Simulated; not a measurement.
## Geometry relaxation of WS2

System: WS2 (P6₃/mmc, 6 atoms in the cell).
Method: DFT, PBE, dispersion d3bj, plane waves, PAW, no spin polarisation.

The structure derives from an entry of the Crystallography Open Database.

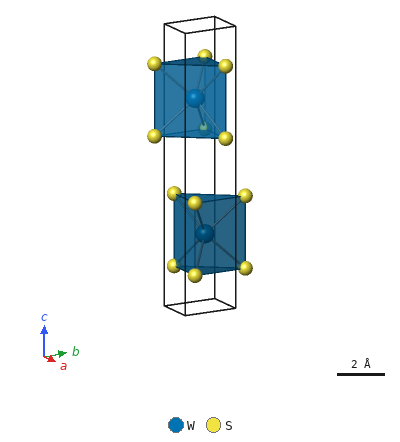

Fig. 1: The structure as given in the input (polyhedral view of the cell of the calculation, seen slightly off an axis; polyhedra are completed across the faces of the cell).

## Input
```yaml
crystal:
  lattice:
    - [3.1537259763, 0.0, 0.0]
    - [-1.5768629882, 2.7312068121, 0.0]
    - [0.0, 0.0, 12.2798407624]
  atoms:
    - { symbol: W, position: [0.3333333333, 0.6666666667, 0.25] }
    - { symbol: W, position: [0.6666666667, 0.3333333333, 0.75] }
    - { symbol: S, position: [0.3333333333, 0.6666666667, 0.621710539] }
    - { symbol: S, position: [0.6666666667, 0.3333333333, 0.121710539] }
    - { symbol: S, position: [0.3333333333, 0.6666666667, 0.878289461] }
    - { symbol: S, position: [0.6666666667, 0.3333333333, 0.378289461] }
basis:
  ecutwfc: 420
kpoints:
  mp_grid: { grid: [6, 6, 1] }
hamiltonian:
  xc: pbe
  dispersion: d3bj
scf:
  occupations: { method: fixed }
output:
  forces: true
  stress: true
  eigenvalues: true
relax:
  adjacent_minimum: "off"
  f_tol: 0.001
  max_steps: 60
  cell: { stress_tol: 0.01 }
```

Hardware: 1 thread of Arm Neoverse V2, 24 GiB of memory available, shared host.

Launch command:
```bash
dft run input.yaml --threads 1 --pin off --max-ram 2560MiB --backend cpu --events-out ev --progress --plain --runs-dir out
```

## What the program printed
```
Engine: dft, aarch64-unknown-linux-gnu
Pseudopotentials: kind: paw
Pseudopotential: W, paw, valence charge 14, recommended cutoff 420 eV (normal), W.paw
Pseudopotential: S, paw, valence charge 6, recommended cutoff 420 eV (normal), S.paw
Functional definition: PBE
  parameter kappa = 0.804
  parameter beta = 0.06672455060314922
  exchange = pbe_x(kappa = kappa, mu = beta*pi^2/3)
  correlation = pbe_c(beta = beta)
Crystal: 6 atoms, lattice volume = 105.772 Å³
Basis set: ecut = 420 eV, 2045 PW (Γ), exchange–correlation on 48×48×180 points (8 copies of the dense FFT grid, shifted against one another)
Bands: 32, of which v1, the nominal top of the filled ones, is band 26 counted from 1 (25 counted from 0)
Symmetry: 24 space group operations
Space group: P63/mmc (ITA 194), of the structure as read, at distance tolerance 4.7e-5 Å
k-points: 7 of 36
Non-local potential: W, projectors of the file, l = 0: 3, l = 1: 2, l = 2: 2, l = 3: 1
Non-local potential: S, projectors of the file, l = 0: 2, l = 1: 2, l = 2: 2
PAW form: soft (Blöchl's): semilocal exchange-correlation on the pseudo side does not see the compensation charge
PAW one-centre angular grid: W, 590 points (default); XC on 64 Gauss nodes
PAW one-centre angular grid: S, 110 points (default); XC on 64 Gauss nodes
Initial density: superposition of atomic densities (neutral atoms: chi_scale 0, normalization atom), corrected by the library's trained network
Initial wavefunctions: pseudopotential atomic-orbital guess
Functional: x = pbe(κ = 0.804, μ = 0.2195149727645171), c = pbe(β = 0.06672455060314922)
SCF iter   1: F=—  HF=-24385.270265 eV  |F-HF|=—  |Δ(HF+E_count)|=         —  Δρ=5.16e-3  dr2=1.18e-2  ethr=1.77e-3  ⟨swp⟩=5.0  Hψ=905  notcnv=0  defer=19
preconditioner: auto → Resta (q_TF=auto, 2.424 Å⁻¹)  ε∞=7.6  [insulator: Δε(μ)=0.950 eV  Ē_g=8.444 eV  n_scr=26 (ndim 8)  ℏωp=21.7 eV  f_vac=0.015  ε∞_Penn≈7.6]
SCF iter   2: F=—  HF=-24385.275536 eV  |F-HF|=—  |Δ(HF+E_count)|=   5.27e-3  Δρ=2.84e-3  dr2=2.35e-3  ethr=2.27e-5  ⟨swp⟩=2.0  Hψ=369  notcnv=0  defer=26
SCF iter   3: F=—  HF=-24385.279666 eV  |F-HF|=—  |Δ(HF+E_count)|=   4.13e-3  Δρ=9.51e-4  dr2=4.07e-4  ethr=4.52e-6  ⟨swp⟩=2.1  Hψ=329  notcnv=0  defer=28
SCF iter   4: F=—  HF=-24385.280133 eV  |F-HF|=—  |Δ(HF+E_count)|=   4.67e-4  Δρ=8.01e-5  dr2=7.70e-6  ethr=7.82e-7  ⟨swp⟩=2.0  Hψ=338  notcnv=0  defer=26
SCF iter   5: F=—  HF=-24385.280263 eV  |F-HF|=—  |Δ(HF+E_count)|=   1.30e-4  Δρ=1.92e-5  dr2=3.71e-7  ethr=1.48e-8  ⟨swp⟩=2.0  Hψ=325  notcnv=0  defer=9
SCF iter   6: F=-24385.280263 eV  HF=-24385.280263 eV  |F-HF|=1.68e-8  |Δ(HF+E_count)|=   1.91e-7  Δρ=5.41e-6  dr2=3.71e-8  ethr=1.92e-10  ⟨swp⟩=10.0  Hψ=1103  notcnv=0
SCF 1 converged in 6 iterations: F = -24385.280263 eV  dr2 = 3.71e-8
  greatest PAW one-centre occupation: 1.000 electrons in one spin orbital (limit 2), on the W atom at site 1 (counted from 0), in its partial waves of l = 0
relax step   1: F+E_penalty+E_count = -24385.28026338 eV  Δ(F+E_penalty+E_count) = +0.000e0 eV  max|allowed force component| = 1.282e-3 eV/Å  Δτ_max = 0.0000 Å  P = -0.002 GPa  Ω = 105.772 Å³  (6 SCF iters, dr2 threshold 1.00e-7 eV, accepted)
Crystal: 6 atoms, lattice volume = 105.777 Å³
Initial density: handed on by an earlier stage of this run
Initial wavefunctions: those handed on with the density
iter 1 solved again at ethr=3.04e-9 eV; its pass at ethr=3.10e-3 eV (dr2=1.58e-6 eV) is discarded
SCF iter   1: F=—  HF=-24385.280133 eV  |F-HF|=—  |Δ(HF+E_count)|=         —  Δρ=2.14e-5  dr2=1.24e-6  ethr=3.04e-9  ⟨swp⟩=3.0  Hψ=961  notcnv=0  defer=8
preconditioner: auto → Resta (q_TF=auto, 2.424 Å⁻¹)  ε∞=7.6  [insulator: Δε(μ)=0.953 eV  Ē_g=8.461 eV  n_scr=26 (ndim 8)  ℏωp=21.7 eV  f_vac=0.013  ε∞_Penn≈7.6]
SCF iter   2: F=—  HF=-24385.280262 eV  |F-HF|=—  |Δ(HF+E_count)|=   1.28e-4  Δρ=1.20e-5  dr2=1.85e-7  ethr=2.39e-9  ⟨swp⟩=2.0  Hψ=271  notcnv=0  defer=8
SCF iter   3: F=—  HF=-24385.280262 eV  |F-HF|=—  |Δ(HF+E_count)|=   2.95e-8  Δρ=5.05e-6  dr2=6.48e-8  ethr=3.55e-10  ⟨swp⟩=2.1  Hψ=309  notcnv=0  defer=8
SCF iter   4: F=—  HF=-24385.280262 eV  |F-HF|=—  |Δ(HF+E_count)|=   7.96e-9  Δρ=1.28e-6  dr2=2.10e-9  ethr=1.25e-10  ⟨swp⟩=2.0  Hψ=302  notcnv=0  defer=8
SCF iter   5: F=-24385.280262 eV  HF=-24385.280262 eV  |F-HF|=3.64e-11  |Δ(HF+E_count)|=  9.39e-10  Δρ=2.62e-7  dr2=6.87e-11  ethr=1.75e-12  ⟨swp⟩=8.3  Hψ=1086  notcnv=0
SCF 2 converged in 5 iterations: F = -24385.280262 eV  dr2 = 6.87e-11
relax step   2: F+E_penalty+E_count = -24385.28026164 eV  Δ(F+E_penalty+E_count) = +1.733e-6 eV  max|allowed force component| = 1.670e-3 eV/Å  Δτ_max = 0.0000 Å  P = -0.007 GPa  Ω = 105.777 Å³  energy of the carried Pulay correction = -9.261e-7 eV  (5 SCF iters, dr2 threshold 9.09e-10 eV, rejected (line search))
Crystal: 6 atoms, lattice volume = 105.768 Å³
iter 1 solved again at ethr=1.80e-9 eV; its pass at ethr=3.10e-3 eV (dr2=9.35e-7 eV) is discarded
SCF iter   1: F=—  HF=-24385.280136 eV  |F-HF|=—  |Δ(HF+E_count)|=         —  Δρ=1.43e-5  dr2=7.60e-7  ethr=1.80e-9  ⟨swp⟩=3.0  Hψ=941  notcnv=0
SCF iter   2: F=—  HF=-24385.280265 eV  |F-HF|=—  |Δ(HF+E_count)|=   1.29e-4  Δρ=7.26e-6  dr2=8.19e-8  ethr=1.46e-9  ⟨swp⟩=2.0  Hψ=286  notcnv=0
SCF iter   3: F=—  HF=-24385.280265 eV  |F-HF|=—  |Δ(HF+E_count)|=   1.71e-8  Δρ=2.95e-6  dr2=2.21e-8  ethr=1.57e-10  ⟨swp⟩=2.1  Hψ=298  notcnv=0
SCF iter   4: F=—  HF=-24385.280265 eV  |F-HF|=—  |Δ(HF+E_count)|=   4.26e-9  Δρ=7.54e-7  dr2=6.87e-10  ethr=4.24e-11  ⟨swp⟩=2.0  Hψ=311  notcnv=0
SCF iter   5: F=—  HF=-24385.280265 eV  |F-HF|=—  |Δ(HF+E_count)|=  2.91e-11  Δρ=1.96e-7  dr2=6.56e-11  ethr=1.32e-12  ⟨swp⟩=2.0  Hψ=342  notcnv=0
SCF iter   6: F=—  HF=-24385.280265 eV  |F-HF|=—  |Δ(HF+E_count)|=  1.46e-11  Δρ=3.88e-8  dr2=2.89e-12  ethr=1.00e-12  ⟨swp⟩=1.0  Hψ=216  notcnv=0
SCF iter   7: F=-24385.280265 eV  HF=-24385.280265 eV  |F-HF|=0.00e0  |Δ(HF+E_count)|=  7.28e-12  Δρ=1.57e-8  dr2=3.79e-13  ethr=1.00e-12  ⟨swp⟩=8.6  Hψ=1176  notcnv=0
SCF 3 converged in 7 iterations: F = -24385.280265 eV  dr2 = 3.79e-13
relax step   3: F+E_penalty+E_count = -24385.28026484 eV  Δ(F+E_penalty+E_count) = -1.462e-6 eV  max|allowed force component| = 2.798e-4 eV/Å  Δτ_max = 0.0000 Å  P = +0.002 GPa  Ω = 105.768 Å³  energy of the carried Pulay correction = +6.821e-7 eV  (7 SCF iters, accepted)
Initial wavefunctions: pseudopotential atomic-orbital guess (no wavefunctions were taken with the density)
iter 1 solved again at ethr=1.30e-7 eV; its pass at ethr=3.10e-3 eV (dr2=6.74e-5 eV) is discarded
SCF iter   1: F=—  HF=-24385.280135 eV  |F-HF|=—  |Δ(HF+E_count)|=         —  Δρ=1.14e-6  dr2=1.20e-9  ethr=1.30e-7  ⟨swp⟩=3.3  Hψ=1479  notcnv=0  defer=28
eigensolver tolerance schedule: the retry pair's looser diagonalisation over-reported the residual by 56359.78 of it (diagonalisation noise at an unbounded share of the residual, at the tolerance the schedule requests for it); recorded, not acted on — ethr = c·dr2/N_el stays at c = 1.0e-1
preconditioner: auto → Resta (q_TF=auto, 2.424 Å⁻¹)  ε∞=7.6  [insulator: Δε(μ)=0.953 eV  Ē_g=8.462 eV  n_scr=26 (ndim 8)  ℏωp=21.7 eV  f_vac=0.013  ε∞_Penn≈7.6]
SCF iter   2: F=—  HF=-24385.280265 eV  |F-HF|=—  |Δ(HF+E_count)|=   1.29e-4  Δρ=6.28e-7  dr2=5.96e-10  ethr=2.30e-12  ⟨swp⟩=4.1  Hψ=653  notcnv=0  defer=18
SCF iter   3: F=—  HF=-24385.280265 eV  |F-HF|=—  |Δ(HF+E_count)|=  8.37e-11  Δρ=3.72e-7  dr2=1.41e-10  ethr=1.15e-12  ⟨swp⟩=1.7  Hψ=228  notcnv=0  defer=18
SCF iter   4: F=—  HF=-24385.280265 eV  |F-HF|=—  |Δ(HF+E_count)|=  2.18e-11  Δρ=2.60e-7  dr2=6.22e-11  ethr=1.00e-12  ⟨swp⟩=1.0  Hψ=216  notcnv=0  defer=18
SCF iter   5: F=—  HF=-24385.280265 eV  |F-HF|=—  |Δ(HF+E_count)|=    0.00e0  Δρ=1.57e-7  dr2=2.13e-11  ethr=1.00e-12  ⟨swp⟩=1.0  Hψ=216  notcnv=0  defer=18
SCF iter   6: F=—  HF=-24385.280265 eV  |F-HF|=—  |Δ(HF+E_count)|=  3.64e-12  Δρ=1.32e-7  dr2=1.63e-11  ethr=1.00e-12  ⟨swp⟩=1.0  Hψ=216  notcnv=0  defer=18
SCF iter   7: F=—  HF=-24385.280265 eV  |F-HF|=—  |Δ(HF+E_count)|=  1.46e-11  Δρ=1.27e-7  dr2=1.47e-11  ethr=1.00e-12  ⟨swp⟩=1.0  Hψ=216  notcnv=0  defer=18
SCF iter   8: F=-24385.280265 eV  HF=-24385.280265 eV  |F-HF|=0.00e0  |Δ(HF+E_count)|=  7.28e-12  Δρ=4.43e-8  dr2=2.03e-12  ethr=1.00e-12  ⟨swp⟩=9.9  Hψ=1229  notcnv=0
SCF 4 converged in 8 iterations: F = -24385.280265 eV  dr2 = 2.03e-12
relax step   4: F+E_penalty+E_count = -24385.28026484 eV  Δ(F+E_penalty+E_count) = +7.276e-12 eV  max|allowed force component| = 2.799e-4 eV/Å  Δτ_max = 0.0000 Å  P = +0.002 GPa  Ω = 105.768 Å³  stress off target by 3.01e-3 GPa  SCF on the basis re-selected at this cell (its energy is not comparable with the rows above)  (8 SCF iters)
```

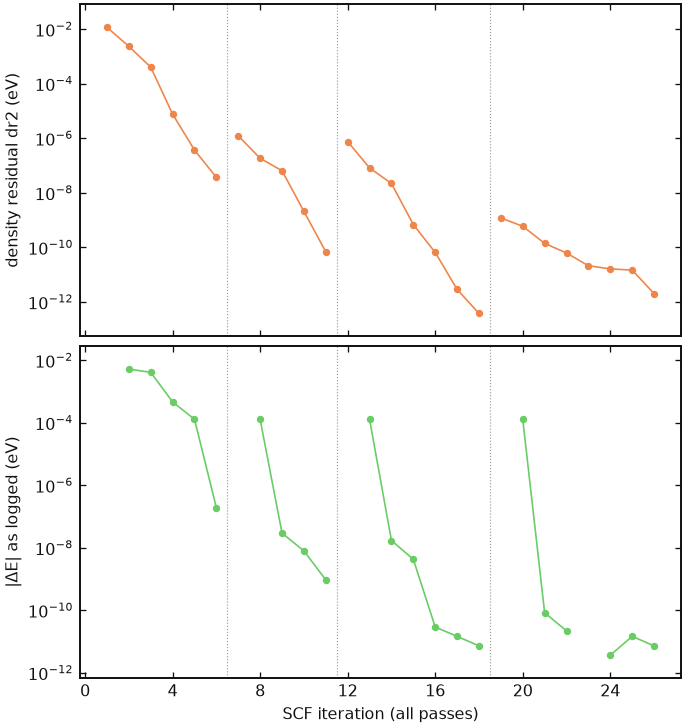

Fig. 2: Convergence of the self-consistent field: density residual dr2 and size of the energy change against the SCF iteration. The dotted lines part the SCF passes of the relaxation: geometry steps, rejected trials and re-solves on a re-selected basis. The passes take 6, 5, 7 and 8 iterations.

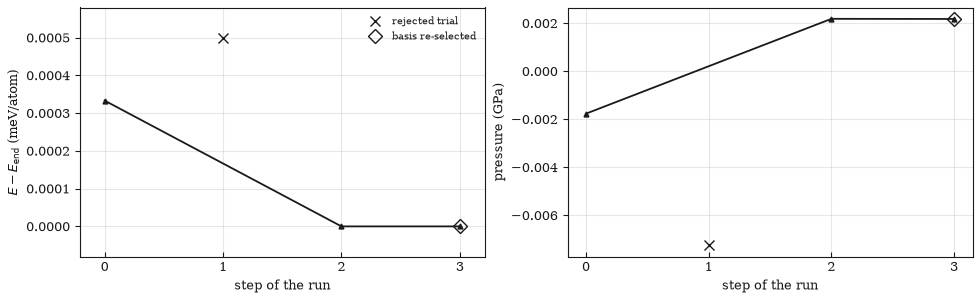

Fig. 3: Progress of the relaxation, step by step (the first geometry is step 0 here and step 1 in the log). The energy falls by next to nothing (0.0 meV per atom) in 2 geometry steps. Largest force component: 0.0013 eV/Å at the start, 0.00028 eV/Å at the end. Pressure: 0.00 GPa at the start and 0.00 GPa at the end. The line search rejected the trial step at point 1 (counted from 0) and went back. No atom moves by more than 0.005 Å. The lattice vectors keep their values. The space group stays P6_3/mmc (No. 194). A last SCF at the same geometry on a re-selected plane-wave basis shifts the energy by next to nothing (0.0 meV per atom). (Atoms are counted from 1 in the order of the input.)

```
basis re-selected at this cell: Δ(F+E_penalty+E_count) = +7.276e-12 eV, ΔP = -0.000 GPa vs the last step (what re-selecting the basis moved, of the pressure what is left beyond the Pulay correction that the steps carried, after the strain that the cell walked since its last selection, with what the two solves' SCF thresholds leave and, on support functions, any second-order correction that the steps lacked; it is no measure of the basis error at this ecutwfc). This SCF's stress stands 3.01e-3 GPa from its target on what of the cell is left free (relax.cell.stress_tol is 1.00e-2 GPa) and its largest allowed force component is 2.80e-4 eV/Å (relax.f_tol is 1.00e-3 eV/Å): within both
SCF converged after 8 iterations
Free energy (F): -24385.280265 eV
Harris-Foulkes:  -24385.280265 eV  (|F-HF|=0.00e0)
Internal energy: -24385.280265 eV  (E = F + TS)
E sigma→0 (E₀):  -24385.280265 eV
Fermi energy:    11.834366 eV
--- Per-component energies (eV) ---
  E_band       = -366.860969
  E_kinetic    = 1334.640382
  E_local      = -3451.922996  (includes V_loc(G=0)·N_el)
  E_nonlocal   = 114.773818
  E_hartree    = 1368.590903
  E_xc         = -925.185862
  E_vxc        = -831.263763  (∫ρ·V_xc dr)
  E_paw        = -19526.338119  (= ΣΔE_a)
  E_vpaw       = -270.270051  (= ΣTr[D̂ρ^β])
  E_aug_tail   = -0.000128  (compensation charges beyond the density's cutoff)
  E_ewald      = -3297.258381
  E_disp       = -2.579882  (pairwise vdW)
  E_smearing   = -0.000000  (= −TS)
  E_closure    = -0.000000  (closes the sum)
  Σ components = -24385.280265   (vs F -24385.280265, Δ=0.00e0)
--- Forces (eV/Å), atoms counted from 1 ---
  atom   1  W      0.00000000    -0.00000000    -0.00000000
  atom   2  W      0.00000000     0.00000000     0.00000000
  atom   3  S     -0.00000000    -0.00000000    -0.00027986
  atom   4  S     -0.00000000     0.00000000    -0.00027986
  atom   5  S      0.00000000    -0.00000000     0.00027986
  atom   6  S     -0.00000000     0.00000000     0.00027986
  max |Σ_I F_I| component: 2.31e-18 eV/Å
--- Stress (GPa, compression-positive) ---
        0.003006      -0.000000      -0.000000
        0.000000       0.003006      -0.000000
       -0.000000      -0.000000       0.000520
  P = ⅓ Tr σ = 0.0022 GPa (0.022 kbar)
--- Band table (eV; the first three rows and the last of 7) ---
  k-point 0: bands = ["-62.7094", "-62.7094", "-27.0121", "-27.0120", "-26.8266", "-26.8266", "-26.8266", "-26.8266", "-3.8003", "-3.5531", "-2.2777", "-1.8135", "4.1744", "5.2716", "7.9494", "8.3734", "8.3734", "8.3887", "8.3887", "9.6035", "9.6035", "9.6612", "9.6612", "10.3549", "10.5882", "11.8344", "14.1374", "14.1374", "14.1492", "14.1492", "14.1721", "14.1721"]
  k-point 1: bands = ["-62.7047", "-62.7047", "-26.9951", "-26.9950", "-26.9201", "-26.9201", "-26.8484", "-26.8483", "-3.3435", "-3.0985", "-2.0789", "-1.6687", "4.7059", "5.7854", "7.3338", "7.3687", "7.4002", "8.3583", "8.7948", "8.8364", "8.9758", "9.0488", "9.5123", "10.3826", "10.5602", "10.9832", "13.3900", "13.8181", "13.9925", "14.0685", "14.0711", "14.3054"]
  k-point 2: bands = ["-62.6951", "-62.6951", "-27.1027", "-27.1027", "-26.9608", "-26.9608", "-26.8915", "-26.8915", "-2.2509", "-2.0442", "-1.6086", "-1.3503", "5.1417", "5.5129", "6.2817", "6.3316", "6.7574", "7.0443", "8.0902", "8.1770", "8.9376", "9.5356", "9.5782", "9.7155", "9.7841", "10.0857", "13.4789", "13.7412", "13.9139", "14.2702", "14.6048", "15.4176"]
  k-point 6: bands = ["-62.6879", "-62.6879", "-27.0997", "-27.0997", "-27.0641", "-27.0641", "-26.9351", "-26.9351", "-1.1310", "-1.1310", "-1.0680", "-1.0680", "5.2491", "5.4231", "5.7124", "5.7124", "6.5023", "6.7677", "7.2935", "7.2935", "7.6769", "7.6769", "8.9059", "8.9059", "11.0833", "11.3011", "13.1419", "13.1419", "13.8436", "15.1113", "15.1469", "15.1469"]
--- Relaxed structure (3 steps of the walk, 2 accepted, 1 SCFs on fresh bases) ---
  F+E_penalty+E_count = -24385.28026484 eV   max|allowed force component| = 2.799e-4 eV/Å   (the final SCF, on the basis selected at the relaxed cell)
  cell:  # Å, volume = 105.7684 Å³
    - [3.1538282334846204, 2.886845123444096e-11, 3.6090745265581736e-32]
    - [-1.576914116767311, 2.731295369355847, 3.430811017802356e-21]
    - [-6.667784138270978e-34, 1.5425347065793654e-20, 12.278608962894351]
  atoms:
    - { symbol: W, position: [0.3333333333333333, 0.6666666666666666, 0.25] }
    - { symbol: W, position: [0.6666666666666667, 0.33333333333333337, 0.75] }
    - { symbol: S, position: [0.3333333333333333, 0.6666666666666666, 0.6217077514142894] }
    - { symbol: S, position: [0.6666666666666667, 0.33333333333333337, 0.12170775141428941] }
    - { symbol: S, position: [0.3333333333333333, 0.6666666666666666, 0.8782922485857106] }
    - { symbol: S, position: [0.6666666666666667, 0.33333333333333337, 0.3782922485857106] }
```

## Trajectory as extended XYZ (Å, eV, eV/Å), 4 frames, from step=1 to step=4
```
6
Lattice="3.1537 0.0000 0.0000 -1.5769 2.7312 0.0000 0.0000 0.0000 12.2798" Properties=species:S:1:pos:R:3:forces:R:3 step=1 energy=-24385.28026 pressure_GPa=-0.00
W     0.0000    1.8208    3.0700    0.0000   0.0000   0.0000
W     1.5769    0.9104    9.2099    0.0000   0.0000   0.0000
S     0.0000    1.8208    7.6345    0.0000   0.0000   0.0013
S     1.5769    0.9104    1.4946    0.0000   0.0000   0.0013
S     0.0000    1.8208   10.7853    0.0000   0.0000  -0.0013
S     1.5769    0.9104    4.6453    0.0000   0.0000  -0.0013
6
Lattice="3.1541 0.0000 0.0000 -1.5771 2.7315 0.0000 0.0000 0.0000 12.2774" Properties=species:S:1:pos:R:3:forces:R:3 step=2 energy=-24385.28026 pressure_GPa=-0.01 accepted=F
W     0.0000    1.8210    3.0693    0.0000   0.0000   0.0000
W     1.5771    0.9105    9.2080    0.0000   0.0000   0.0000
S     0.0000    1.8210    7.6330    0.0000   0.0000  -0.0017
S     1.5771    0.9105    1.4943    0.0000   0.0000  -0.0017
S     0.0000    1.8210   10.7831    0.0000   0.0000   0.0017
S     1.5771    0.9105    4.6444    0.0000   0.0000   0.0017
6
Lattice="3.1538 0.0000 0.0000 -1.5769 2.7313 0.0000 0.0000 0.0000 12.2786" Properties=species:S:1:pos:R:3:forces:R:3 step=3 energy=-24385.28027 pressure_GPa=0.00
W     0.0000    1.8209    3.0697    0.0000   0.0000   0.0000
W     1.5769    0.9104    9.2090    0.0000   0.0000   0.0000
S     0.0000    1.8209    7.6337    0.0000   0.0000  -0.0003
S     1.5769    0.9104    1.4944    0.0000   0.0000  -0.0003
S     0.0000    1.8209   10.7842    0.0000   0.0000   0.0003
S     1.5769    0.9104    4.6449    0.0000   0.0000   0.0003
6
Lattice="3.1538 0.0000 0.0000 -1.5769 2.7313 0.0000 0.0000 0.0000 12.2786" Properties=species:S:1:pos:R:3:forces:R:3 step=4 energy=-24385.28027 pressure_GPa=0.00
W     0.0000    1.8209    3.0697    0.0000   0.0000   0.0000
W     1.5769    0.9104    9.2090    0.0000   0.0000   0.0000
S     0.0000    1.8209    7.6337    0.0000   0.0000  -0.0003
S     1.5769    0.9104    1.4944    0.0000   0.0000  -0.0003
S     0.0000    1.8209   10.7842    0.0000   0.0000   0.0003
S     1.5769    0.9104    4.6449    0.0000   0.0000   0.0003
```

## Key numbers

| quantity | value |
| --- | --- |
| outcome | converged |
| space group (tolerance 0.01 Å) | P6₃/mmc (194) |
| electrons treated | 52 |
| free energy | −24385.2803 eV |
| Fermi energy | 11.834 eV |
| gap on the k-point mesh | 0.95 eV |
| pressure | 0.00 GPa |
| final volume | 105.77 Å³ |
| largest force (length of the vector) at the end | under 0.001 eV/Å |
| final cell | a = 3.154 Å, b = 3.154 Å, c = 12.279 Å, α = 90.00°, β = 90.00°, γ = 120.00° |
| wall time | 5.9 s |
| peak memory | 0.35 GiB |

Settings noted for this run: cell and atoms relaxed tightly for response. These settings are looser than, or depart from, a standard set-up, so the numbers are not reference values for this system. Spin–orbit coupling is left out, which matters for W.
